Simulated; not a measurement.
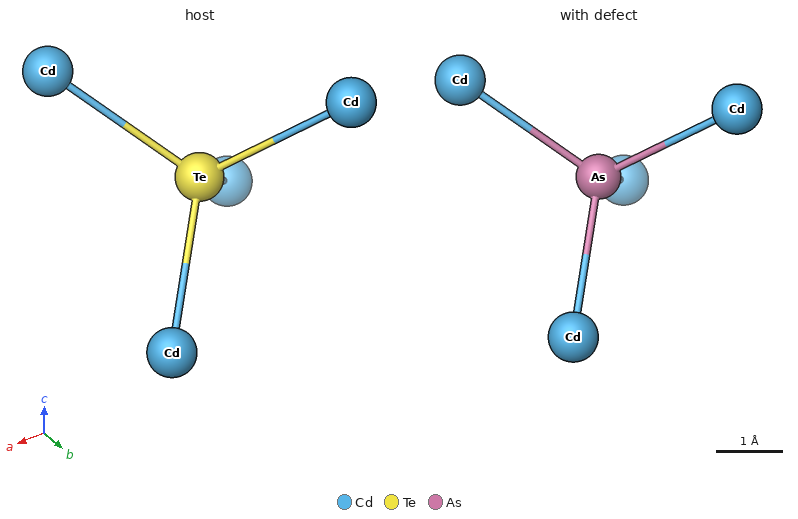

Left: perfect CdTe. Right: the same region with one point defect, after relaxing the atoms in a supercell of 32 sites. The picture is a ball-and-stick view of the atoms within 3.3 Å of one point, seen from a free direction.

Level of theory: DFT PBE, scalar-relativistic, plane waves, PAW. Set-up: plane-wave cutoff 420 eV; k-point mesh 2 × 2 × 2; occupations gaussian; smearing width 0.01 eV; mesh shifted by (0.5, 0.5, 0.5); no spin polarisation. The cell is small and the k-mesh coarse, so the numbers are rough. A uniform background neutralises the charged cell. The axes drawn are those of the host's conventional cell.

**What kind of defect was made?**

A tellurium atom is replaced by arsenic.

The charge state of the cell is −1.

**How does the lattice respond?**

In the host the Te atom has 4 Cd at 2.87 Å; the As atom ends with 4 Cd at 2.62 Å. Of the host's atoms, a cadmium atom moves furthest from its site, by 0.25 Å.

Wall time of the runs with 32 atoms in the input, where recorded: PBE single point, 44 s; PBE relaxation, 4.5 min. They ran on 4 threads of Intel Xeon at 2.7 GHz. The times give a sense of scale, and aren't a controlled comparison. The machines were shared, and the program was a development build.
